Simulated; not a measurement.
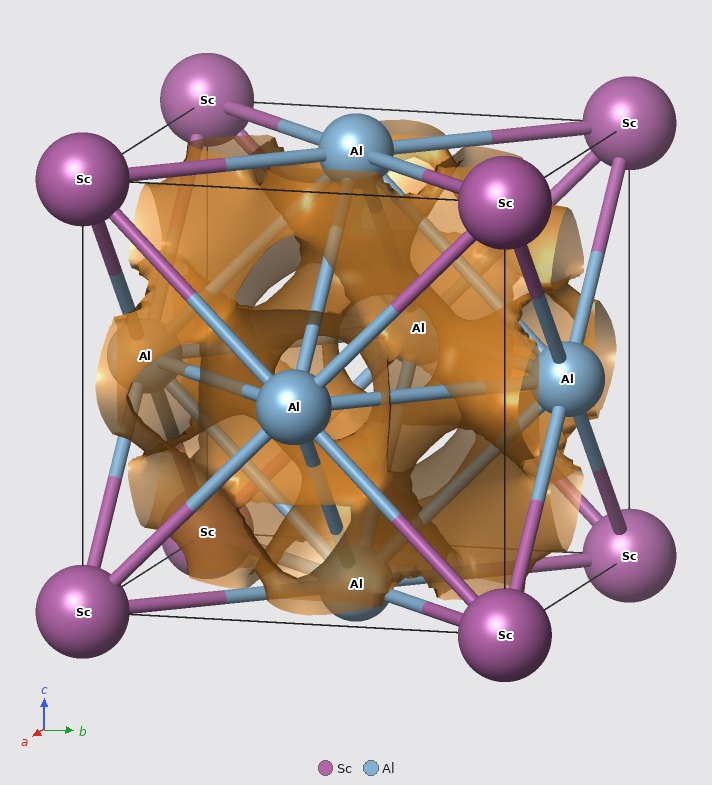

Figure. ScAl$_{3}$. Isosurface of the electron localisation function at 0.55 (orange), seen slightly off an axis. Core shells and regions of very low density are left out. Sticks mark near contacts.

Space group Pm-3m; a cell that goes back to a database of computed crystals (as listed there, or changed since), not necessarily the ambient phase; computed pressure about 22 GPa in this cell.

These are results of an electronic-structure code, DFT PBEsol, scalar-relativistic, plane waves, PAW, not measurements.

Core electrons are frozen (PAW), and the valence fields are smoothed inside the atomic spheres.

Input

```
crystal:
  lattice:
    - [3.9414167322, 0.0, 0.0]
    - [0.0, 3.9414167322, 0.0]
    - [0.0, 0.0, 3.9414167322]
  atoms:
    - { symbol: Sc, position: [0.0, 0.0, 0.0] }
    - { symbol: Al, position: [0.5, 0.0, 0.5] }
    - { symbol: Al, position: [0.0, 0.5, 0.5] }
    - { symbol: Al, position: [0.5, 0.5, 0.0] }
basis:
  ecutwfc: 420
kpoints:
  mp_grid: { grid: [10, 10, 10] }
hamiltonian:
  xc: pbesol
scf:
  occupations: { method: fermi_dirac, width: 0.15 }
output:
  forces: true
  stress: true
  eigenvalues: true
  write_density: true
  write_potential: true
  elf: true
  volumetric_format: npy
relax:
  adjacent_minimum: "off"
  f_tol: 0.001
  max_steps: 60
  cell: { stress_tol: 0.02, p_target: 22.0 }
```

Command:

```sh
dft run input.yaml --threads 1 --pin off --max-ram 3072MiB --backend cpu --events-out ev --progress --plain --runs-dir out
```

Below, planes, directions and counts refer to the conventional cell (a = 3.85 Å, b = 3.85 Å, c = 3.85 Å, α = 90.00°, β = 90.00°, γ = 90.00°).

The fields are those of the relaxed geometry.

> What do the ELF domains correspond to?

At this value the surface marks out one network that runs through the whole crystal, counted in one cell of 4 atoms. Regions shared between cells count once. Along the contacts the grid gives the following. Sc–Al (2.72 Å): the ELF peaks at about 0.50 in the valence shell of Al, 1.0 Å from its nucleus, and is about 0.25 at the midpoint: no localised pair shows between them. Al–Al (2.72 Å): the ELF peaks at about 0.70 between the atoms.

Run time: the PBEsol cell relaxation behind this (4 atoms in its input) took 36 s on one thread of Intel Xeon Platinum 8259CL (Skylake/Cascade Lake), with a peak memory of 0.42 GiB. The host was shared, so the time is rough. The program was a development build.
